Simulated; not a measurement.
System: InP.

The calculation's input:

```
crystal:
  lattice:
    - [4.1117779281, 0.0, 0.0]
    - [-2.055888964, 3.5609041404, 0.0]
    - [0.0, 0.0, 6.7475464396]
  atoms:
    - { symbol: In, position: [0.3333333333, 0.6666666667, 0.00019625] }
    - { symbol: In, position: [0.6666666667, 0.3333333333, 0.50019625] }
    - { symbol: P, position: [0.3333333333, 0.6666666667, 0.37480475] }
    - { symbol: P, position: [0.6666666667, 0.3333333333, 0.87480475] }
hamiltonian:
  xc: blyp
  pseudopotentials: { kind: paw }
kpoints:
  mp_grid: { grid: [7, 7, 4] }
scf:
  occupations: { method: fermi_dirac, width: 0.05 }
output:
  forces: true
  stress: true
  eigenvalues: true
  write_density: true
  write_potential: true
  elf: true
  volumetric_format: npy
```

Command:

```sh
dft run input.yaml --threads 2 --pin off --max-ram 5120MiB --backend cpu --events-out ev --progress --plain --runs-dir out
```

Below, planes, directions and counts refer to the conventional cell (a = 4.11 Å, b = 4.11 Å, c = 6.75 Å, α = 90.00°, β = 90.00°, γ = 120.00°).

Space group P6₃mc; a structure from a database of computed crystals, not necessarily the ambient phase; computed pressure about 8 GPa in this cell.

These are results of an electronic-structure code, Kohn-Sham DFT of a periodic cell, BLYP, built-in PAW, not measurements.

### Predict the valence pseudo-density and electron localisation function between the atoms.

In–P (2.53 Å): ρ is about 0.46 e/Å³ halfway; the ELF peaks at about 0.90 in the valence shell of P, 0.8 Å from its nucleus, and is about 0.55 at the midpoint.

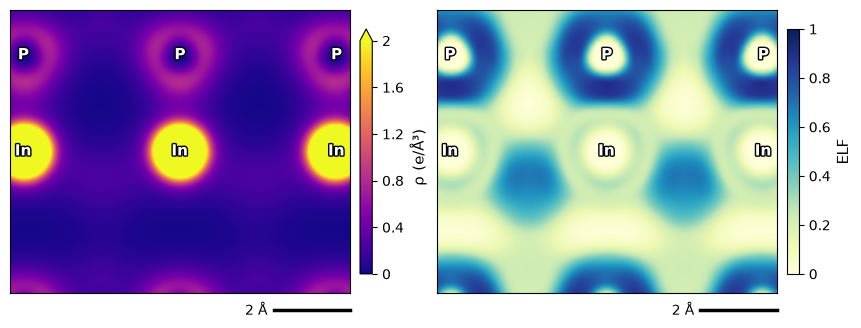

Computed valence pseudo-density and electron localisation function on the (010) plane of the conventional cell, in this order. 

The density is the valence pseudo-density of a PAW calculation; it isn't the true density close to the nuclei.

The BLYP single point behind this (4 atoms in its input) took 3.8 s (wall time) on 2 threads of Arm Neoverse V1, with a peak memory of 0.34 GiB. The host was shared, and the program was a development build.
